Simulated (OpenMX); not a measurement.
**CSO: 7 runs along one coordinate**

System: CSO (R3m, 3 atoms in the cell).
Method: Kohn-Sham DFT of a periodic cell, PBE, OpenMX 2013 PBE set, no spin polarisation (OpenMX 3.8.5).

The 7 runs differ only in the geometry, by an even scaling of the cell at fixed fractional positions. The structure derives from a Materials Project entry.

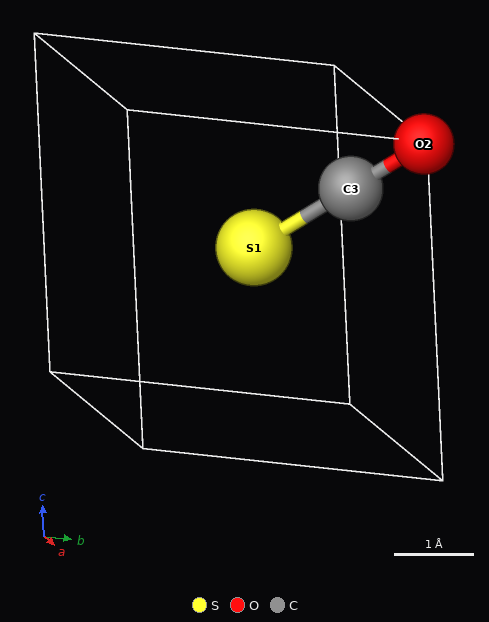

Figure 1. The structure of run 4 (ball-and-stick view of the cell of the calculation, seen slightly off an axis; atoms are numbered from 1 in the order of the input).

**Input of run 4**
```
System.CurrrentDirectory             ./
System.Name                          CSO
DATA.PATH                            ./DFT_DATA13
level.of.stdout                      1
level.of.fileout                     0
Species.Number                       3
<Definition.of.Atomic.Species
  S   S7.0-s2p2d1f1          S_PBE13
  O   O6.0-s2p2d1            O_PBE13
  C   C6.0-s2p2d1            C_PBE13
Definition.of.Atomic.Species>

Atoms.Number                         3
Atoms.SpeciesAndCoordinates.Unit     FRAC
<Atoms.SpeciesAndCoordinates
    1  S     0.5410040000    0.5410040000    0.5410040000   3.000  3.000
    2  O     0.9914930000    0.9914930000    0.9914930000   3.000  3.000
    3  C     0.7977030000    0.7977030000    0.7977030000   2.000  2.000
Atoms.SpeciesAndCoordinates>

Atoms.UnitVectors.Unit               Ang
<Atoms.UnitVectors
     3.2939890256    1.9017854506    2.0235195782
    -3.2939890256    1.9017854506    2.0235195782
     0.0000000000   -3.8035709013    2.0235195782
Atoms.UnitVectors>

scf.XcType                           GGA-PBE
scf.SpinPolarization                 off
scf.ElectronicTemperature            580.226
scf.energycutoff                     350.0
scf.maxIter                          100
scf.EigenvalueSolver                 band
scf.Kgrid                            7 7 7
scf.Mixing.Type                      rmm-diisk
scf.Init.Mixing.Weight               0.05
scf.Min.Mixing.Weight                0.001
scf.Max.Mixing.Weight                0.3
scf.Mixing.History                   25
scf.Mixing.StartPulay                8
scf.criterion                        1.0e-8
scf.stress.tensor                    on
MD.Type                              nomd
```

Command:
```bash
openmx CSO.dat -nt 1 > CSO.std
```

Lattice vectors (Å) and fractional positions of run 4:
```
   3.293989    1.901785    2.023520
  -3.293989    1.901785    2.023520
   0.000000   -3.803571    2.023520
S   0.541004  0.541004  0.541004
O   0.991493  0.991493  0.991493
C   0.797703  0.797703  0.797703
```

Run 5 has the same physical settings and fractional positions; its lattice vectors (Å) are:
```
   3.315804    1.914380    2.036921
  -3.315804    1.914380    2.036921
   0.000000   -3.828761    2.036921
```

**Results, with one run withheld**

```csv
run,volume per atom (Å³),"free energy per atom, from the lowest run given (meV)",gap on the mesh (eV)
1,23.831,35.97,5.24
2,24.338,19.69,5.18
3,24.845,8.40,5.13
4,25.353,1.63,5.08
5,25.860,?,?
6,26.367,0.00,4.97
7,26.874,4.47,4.92
```

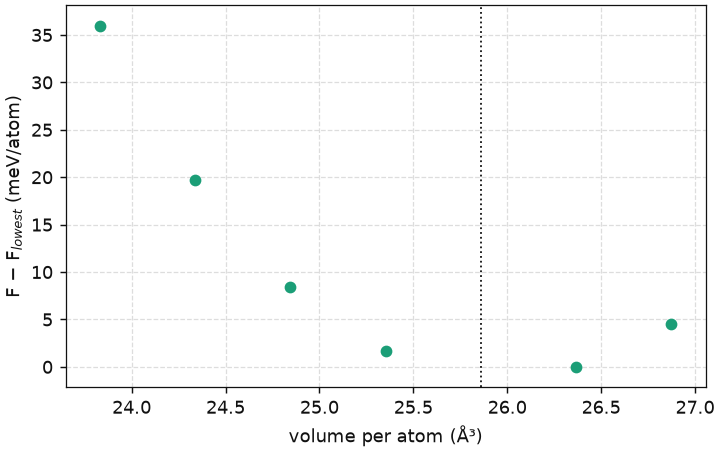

Figure 2. Free energy per atom of the runs given; the dotted line marks run 5.

Fit the runs given and predict run 5.

A cubic polynomial in V^(−2/3) (the Birch–Murnaghan form), fitted to the 6 runs given, misses them by at most 0.01 meV per atom. With x = V^(−2/3) − 0.11625 Å⁻², it reads F = 2.8711 + 3635.3 x + 8.2583e+05 x² − 4.6168e+05 x³ (meV per atom). At run 5 it gives −1.05 meV per atom, and the run itself gives −1.04. The fit has its minimum at 25.962 Å³ per atom, where V d²F/dV² gives 59.1 GPa. Cell shape and fractional positions are held, so this is the stiffness under even scaling; the relaxed bulk modulus wasn't computed and can be far lower in a crystal of layers, chains or molecules like this one. The gap on the mesh goes, without turning, from 5.24 eV in run 1 to 4.92 eV in run 7; run 5 has 5.02 eV. These are gaps of this functional on this mesh, which can miss the band edges; they aren't the measured gap.

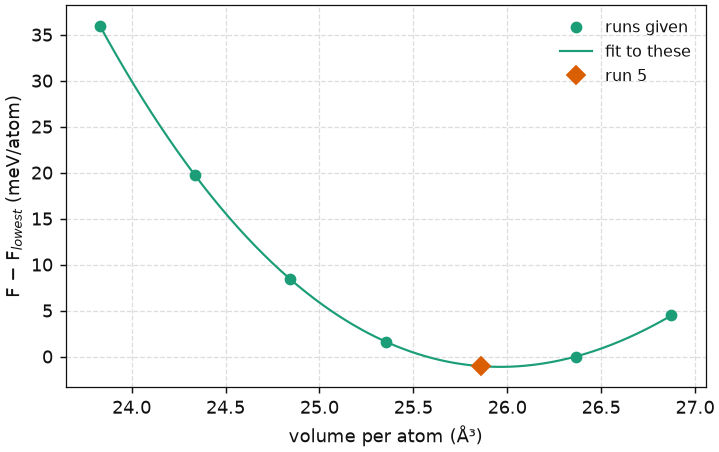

Figure 3. The fit and the withheld run.

**Some lines of the output (run 5)**
```
[...]
  Cell_Volume =    523.526908464322 (Bohr^3)
        Total energy (Hartree) at MD = 1
   kloop=0
   kloop=1
   kloop=171
```

Notes: With a small basis of atomic orbitals these values can differ much from converged plane-wave results.

Timing: 7 timed runs behind this (PBE single point; inputs of 3 atoms) needed 37 to 43 s of wall time each (median 41 s), on one thread of AMD EPYC 9R45 (Zen 5). The hosts were shared, so the times are rough.
